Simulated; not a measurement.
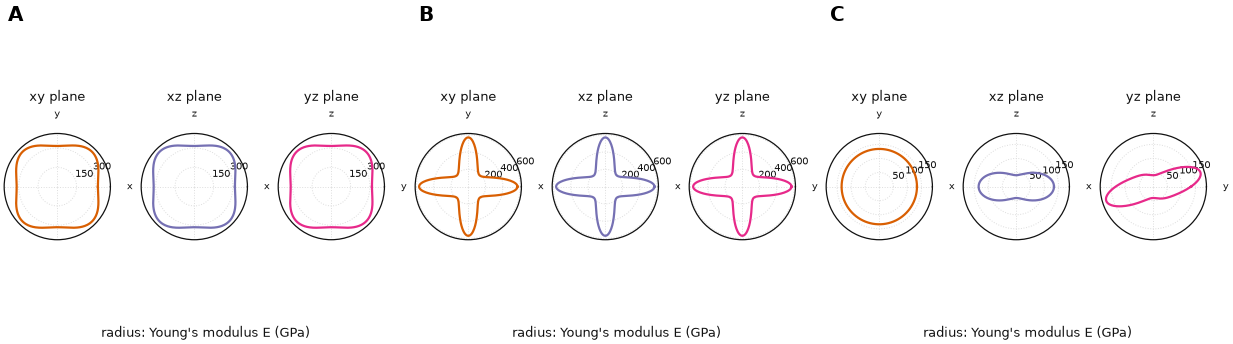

Each panel shows the Young's modulus as a function of direction in the xy, xz and yz planes for one of these solids: BP, F-43m (No. 216), 11.5 Å³/atom, ions relaxed; PIr₂, Fm-3m (No. 225), 14.1 Å³/atom, ions relaxed; PtSe₂, P-3m1 (No. 164), 19.8 Å³/atom, ions relaxed.

Computed with an electronic-structure code: elastic stress-strain coefficients at zero temperature from small strains of the given cell, Voigt order xx yy zz yz xz xy, Cartesian axes of the cell vectors; plane waves with PAW datasets, Γ-centred k mesh. Level: PBEsol, no spin polarisation.

**Which panel belongs to which solid?**

A is BP (E along x, y, z: 316, 316, 316 GPa); B is PIr₂ (E along x, y, z: 569, 569, 569 GPa); C is PtSe₂ (E along x, y, z: 134, 134, 40.4 GPa).

For BP, limits of the calculation: a crossing between the sampled k points may be missed.

For PIr₂, limits of the calculation: metal sensitive to the k mesh.

For PtSe₂, limits of the calculation: metal sensitive to the k mesh.

Timing: 3 timed runs behind this (PBEsol elastic-constant; inputs of 2 to 3 atoms) took 50 s to 10 min of wall time each, on one thread of various Arm Neoverse and Intel Xeon processors. The hosts were shared, and the program was a development build.
